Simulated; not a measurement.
## Energy of FeO along a shift of atoms along one path

System: FeO (Imm2, 2 atoms in the cell).
Method: DFT PBEsol, scalar-relativistic, plane waves, PAW, spin-polarised.

The 5 runs differ only in the geometry, by a shift of atoms along one path in a fixed cell. The shift s is measured from run 3: O2 moves along the Cartesian direction (0.71, 0.71, 0.00). The structure derives from an entry of the Crystallography Open Database.

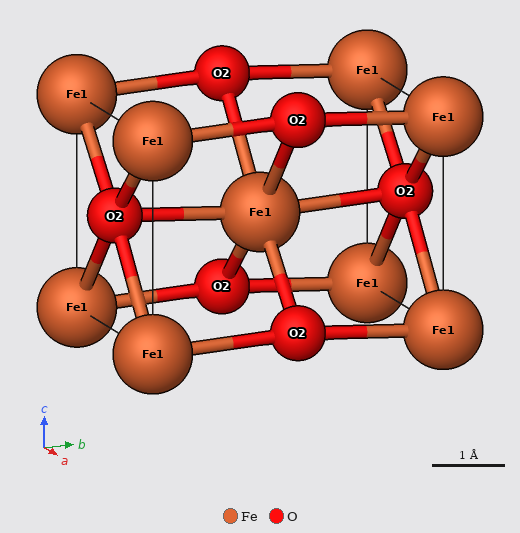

Figure 1. The structure of run 3 (ball-and-stick view of the cell 2 times as large as that of the calculation, set on its symmetry axes, seen slightly off an axis; atoms are numbered from 1 in the order of the input). An atom can appear more than once, as a periodic image.

### Input of run 3
```yaml
crystal:
  lattice:
    - [0.0, 2.1554, 2.1554]
    - [2.1554, 0.0, 2.1554]
    - [2.1554, 2.1554, 0.0]
  atoms:
    - { symbol: Fe, position: [0.0, 0.0, 0.0], spin: 3.79 }
    - { symbol: O, position: [0.5, 0.5, 0.5410078629], spin: 0.36 }
basis:
  ecutwfc: 420
kpoints:
  mp_grid: { grid: [20, 20, 20] }
hamiltonian:
  xc: pbesol
scf:
  occupations: { method: gaussian, width: 0.15 }
output:
  forces: true
  stress: true
  eigenvalues: true
  populations: true
magnetization:
  spin_polarized: true
```

Command:
```bash
dft run input.yaml --threads 1 --pin off --max-ram 2560MiB --backend cpu --events-out ev --progress --plain --runs-dir out
```

Run 4 differs from it as follows:
```diff
-    - { symbol: O, position: [0.5, 0.5, 0.5410078629], spin: 0.36 }
+    - { symbol: O, position: [0.5, 0.5, 0.6230235886], spin: 0.36 }
```

### Results, with one run withheld

| run | shift s of O2 (Å) | free energy per atom, from the lowest run given (meV) | pressure (GPa) | force along the path (eV/Å) |
| --- | --- | --- | --- | --- |
| 1 | −0.6250 | 208.88 | 11.18 | 1.975 |
| 2 | −0.3750 | 33.77 | −3.39 | 0.792 |
| 3 | 0.0000 | 0.00 | −7.30 | −0.318 |
| 4 | 0.2500 | ? | ? | ? |
| 5 | 0.3125 | 150.94 | 6.84 | −1.721 |

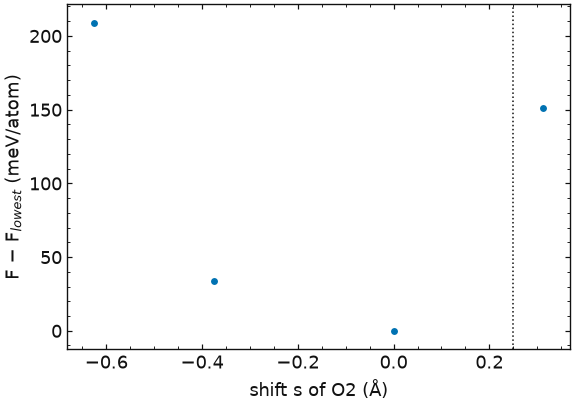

Figure 2. Free energy per atom of the runs given; the dotted line marks run 4.

Fit the runs given and predict run 4.

A quadratic polynomial in the coordinate, fitted to the 4 runs given, misses them by at most 4.75 meV per atom. With x = s + 0.1719, it reads F = −15.844 − 85.956 x + 894.72 x² (meV per atom). At run 4 it gives 107.15 meV per atom, and the run itself gives 102.01. The slope of the fit gives a force −dF/ds of −1.338 eV/Å along the path (summed over the atoms that move), and the printed forces give −1.407 eV/Å. The fit has its minimum at s = −0.1239 Å. The fit misses that run by 5.14 meV per atom.

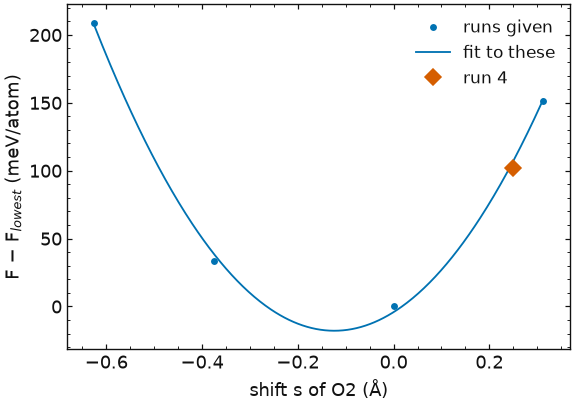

Figure 3. The fit and the withheld run.

### Output, shortened to warnings, some set-up lines, iterations and results (run 4)
```
Basis set: ecut = 420 eV, 387 PW (Γ), exchange–correlation on 48×48×48 points (8 copies of the dense FFT grid, shifted against one another)
Symmetry: 4 space group operations
k-points: 1166 of 8000 (time reversal used)
Initial density: superposition of atomic densities (chi_scale 0.1, normalization cell, long waves kept (reshape's long-wave potential 0.00 eV rms))
[...]
SCF iter   1: F=—  HF=-5007.631656 eV  |F-HF|=—  |Δ(HF+E_count)|=         —  Δρ=9.85e-2 (↑8.05e-2 ↓9.85e-2)  dr2=5.30e0  dr2_m=7.62e-2  M=3.580 μB ∫|m|=3.580 μB  β_m=0.30  …
SCF iter   2: F=—  HF=-5007.413915 eV  |F-HF|=—  |Δ(HF+E_count)|=   2.18e-1  Δρ=4.06e-2 (↑3.64e-2 ↓4.06e-2)  dr2=1.06e0  dr2_m=2.87e-2  M=3.774 μB ∫|m|=3.775 μB  β_m=0.39  …
SCF iter   3: F=—  HF=-5007.905899 eV  |F-HF|=—  |Δ(HF+E_count)|=   4.92e-1  Δρ=2.05e-2 (↑1.78e-2 ↓2.05e-2)  dr2=7.19e-2  dr2_m=3.12e-2  M=3.915 μB ∫|m|=3.916 μB  β_m=0.57  …
SCF iter   4: F=—  HF=-5008.471686 eV  |F-HF|=—  |Δ(HF+E_count)|=   5.66e-1  Δρ=1.85e-2 (↑6.43e-3 ↓1.85e-2)  dr2=5.70e-2  dr2_m=1.35e-2  M=3.949 μB ∫|m|=3.951 μB  β_m=0.65  …
SCF iter   5: F=—  HF=-5008.577137 eV  |F-HF|=—  |Δ(HF+E_count)|=   1.05e-1  Δρ=7.95e-3 (↑7.95e-3 ↓7.18e-3)  dr2=1.28e-2  dr2_m=7.87e-3  M=3.969 μB ∫|m|=3.972 μB  β_m=0.83  …
SCF iter   6: F=—  HF=-5008.594917 eV  |F-HF|=—  |Δ(HF+E_count)|=   1.78e-2  Δρ=5.88e-3 (↑3.33e-3 ↓5.88e-3)  dr2=9.72e-3  dr2_m=1.76e-3  M=3.975 μB ∫|m|=3.979 μB  β_m=0.77  …
SCF iter   7: F=—  HF=-5008.600072 eV  |F-HF|=—  |Δ(HF+E_count)|=   5.15e-3  Δρ=2.12e-3 (↑9.64e-4 ↓2.12e-3)  dr2=1.25e-3  dr2_m=1.78e-4  M=3.974 μB ∫|m|=3.978 μB  β_m=0.88  …
SCF iter   8: F=—  HF=-5008.600607 eV  |F-HF|=—  |Δ(HF+E_count)|=   5.35e-4  Δρ=3.20e-4 (↑1.53e-4 ↓3.20e-4)  dr2=3.46e-5  dr2_m=2.35e-6  M=3.973 μB ∫|m|=3.977 μB  β_m=0.81  …
SCF iter   9: F=—  HF=-5008.600621 eV  |F-HF|=—  |Δ(HF+E_count)|=   1.43e-5  Δρ=4.42e-5 (↑2.24e-5 ↓4.42e-5)  dr2=6.22e-7  dr2_m=7.94e-8  M=3.973 μB ∫|m|=3.977 μB  β_m=0.90  …
SCF iter  10: F=—  HF=-5008.600622 eV  |F-HF|=—  |Δ(HF+E_count)|=   4.77e-7  Δρ=1.26e-5 (↑8.21e-6 ↓1.26e-5)  dr2=3.58e-8  dr2_m=1.13e-8  M=3.973 μB ∫|m|=3.977 μB  β_m=0.95  …
SCF iter  11: F=-5008.600622 eV  HF=-5008.600622 eV  |F-HF|=7.48e-10  |Δ(HF+E_count)|=   2.24e-8  Δρ=2.55e-6 (↑2.09e-6 ↓2.55e-6)  dr2=1.26e-9  dr2_m=5.90e-10  M=3.973 μB …
SCF 1 converged in 11 iterations: F = -5008.600622 eV  dr2 = 1.26e-9
SCF converged after 11 iterations
Magnetization: 3.9730 μB (12.9865 up, 9.0135 down)
Absolute magnetization: 3.9771 μB (∫|ρ↑−ρ↓|, with the PAW one-centre terms)
Spin contamination: 0.0123 ħ² per cell (⟨S²⟩ above its minimum at these occupations)
Per-site moments (μB) at R_I (Å): [(3.2048938076916107, 0.787356579679098), (0.3232089066820722, 0.787356579679098)]
Free energy (F): -5008.600622 eV
Harris-Foulkes:  -5008.600622 eV  (|F-HF|=7.48e-10)
Internal energy: -5008.584456 eV  (E = F + TS)
E sigma→0 (E₀):  -5008.592539 eV
Entropy (-TS):   -0.016166 eV (-8.083 meV/atom)
Fermi energy:    14.416331 eV
--- Per-component energies (eV) ---
  E_band       = -269.118893
  E_kinetic    = 516.771467
  E_local      = -2637.086879  (includes V_loc(G=0)·N_el)
  E_nonlocal   = 280.174017
  E_hartree    = 1075.335662
  E_xc         = -186.509204
  E_vxc        = -240.388063  (∫ρ·V_xc dr)
  E_paw        = -1491.847862  (= ΣΔE_a)
  E_vpaw       = -339.263956  (= ΣTr[D̂ρ^β])
  E_aug_tail   = 0.003610  (compensation charges beyond the density's cutoff)
  E_ewald      = -2565.639757
  E_core_change = 0.214490  (= ΣΔE_core)
  E_smearing   = -0.016166  (= −TS)
  E_closure    = 0.000000  (closes the sum)
  Σ components = -5008.600622   (vs F -5008.600622, Δ=0.00e0)
--- Forces (eV/Å), atoms counted from 1 ---
  atom   1  Fe     0.99517242     0.99517242     0.00000000
  atom   2  O     -0.99518861    -0.99518861     0.00000000
  max |Σ_I F_I| component: 1.62e-5 eV/Å
--- Stress (GPa, compression-positive) ---
        8.662816      -5.294064      -0.000000
       -5.294064       8.662816       0.000000
        0.000000       0.000000      -8.377281
  P = ⅓ Tr σ = 2.9828 GPa (29.828 kbar)
--- Löwdin populations: 2 sites ---
  site symbol       q [e]    m [muB]
     0     Fe     14.9277     3.5043
     1      O      6.9308     0.4648
  spilling = 0.006431 (of n_electrons = 22.000000)
```

Run times: 5 timed runs behind this (PBEsol single point; inputs of 2 atoms) took 2.6 to 2.8 min of wall time each (median 2.7 min), on one thread of Arm Neoverse V1. The hosts were shared, so the times are rough. The program was a development build.
